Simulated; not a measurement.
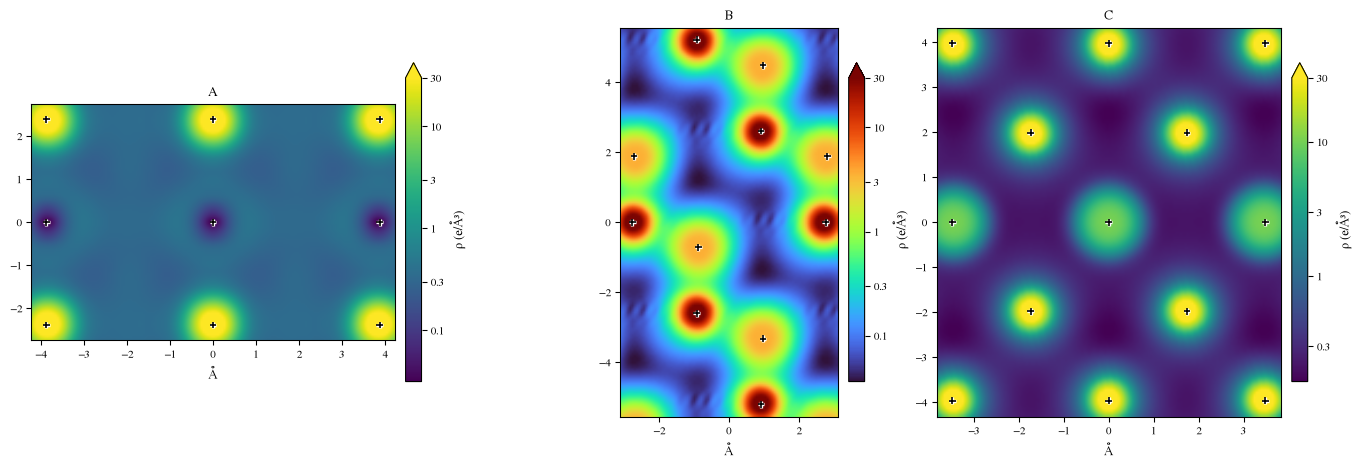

The valence pseudo-density of 3 systems, each on a plane through atoms (crosses mark nuclei in the plane).

Theory: DFT r2SCAN, scalar-relativistic, plane waves, PAW.

System 1: GaN, the (11̄0) plane of the calculation cell. Space group Cm; a cell that goes back to a database of computed crystals (as listed there, or changed since), not necessarily the ambient phase; not relaxed (largest force 1.2 eV/Å).

```xyz
4
Lattice="0.0000 -2.2535 -2.2535 -2.2535 0.0000 -2.2535 2.2535 2.2535 -4.5070" Properties=species:S:1:pos:R:3 pbc="T T T"
Ga   -0.0106   -0.0106   -4.5070
Ga    2.2429    2.2429   -4.5070
N     1.1798    1.1798   -5.6338
N    -1.0737   -1.0737   -5.6338
```

System 2: TiGa$_{3}$, the (100) plane of the conventional cell. Space group I4/mmm; computed pressure about 50 GPa in this cell; computed without spin polarisation.

```
Ti Ga
1.0
     3.47516    0.00000    0.00000
     0.00000    3.47516    0.00000
     0.00000    0.00000    7.94162
Ti Ga
2 6
Direct
  0.00000 0.00000 0.00000
  0.50000 0.50000 0.50000
  0.00000 0.00000 0.50000
  0.50000 0.50000 0.00000
  0.00000 0.50000 0.25000
  0.50000 0.00000 0.75000
  0.50000 0.00000 0.25000
  0.00000 0.50000 0.75000
```

System 3: SiNi$_{2}$, the (100) plane of the conventional cell. Space group P6₃/mmc; changed on purpose from its base cell (strain +0.000 along x and y, -0.030 along z, atoms carried along); computed pressure about 7 GPa in this cell; computed without spin polarisation.

```xyz
6
Lattice="3.8695 0.0000 0.0000 -1.9348 3.3511 0.0000 0.0000 0.0000 4.7790" Properties=species:S:1:pos:R:3 pbc="T T T"
Si    0.0000    2.2341    3.5843
Si    1.9348    1.1170    1.1948
Ni    0.0000    0.0000    0.0000
Ni    0.0000    0.0000    2.3895
Ni    0.0000    2.2341    1.1948
Ni    1.9348    1.1170    3.5843
```

> Match each panel to its system.

Panel A is system 3, SiNi$_{2}$: the plane holds Si and Ni. Si–Ni (2.39 Å): ρ at the midpoint is about 0.38 e/Å³. Panel B is system 1, GaN: the plane holds Ga and N. Ga–N (1.88 Å): ρ is about 0.85 e/Å³ halfway. Panel C is system 2, TiGa$_{3}$: the plane holds Ti and Ga. Ti–Ga (2.64 Å): ρ is about 0.29 e/Å³ halfway.

Run times: 3 timed runs behind this (inputs of 4 to 6 atoms) needed 22 s to 3.6 min of wall time each, on 1 to 2 threads of virtual AMD Turin (Zen 5). Launch command of the longest: `dft run input.yaml --threads 1 --pin off --max-ram 2560MiB --backend cpu --events-out ev --progress --plain --runs-dir out`. The hosts were shared, so the times are rough. The program was a development build.
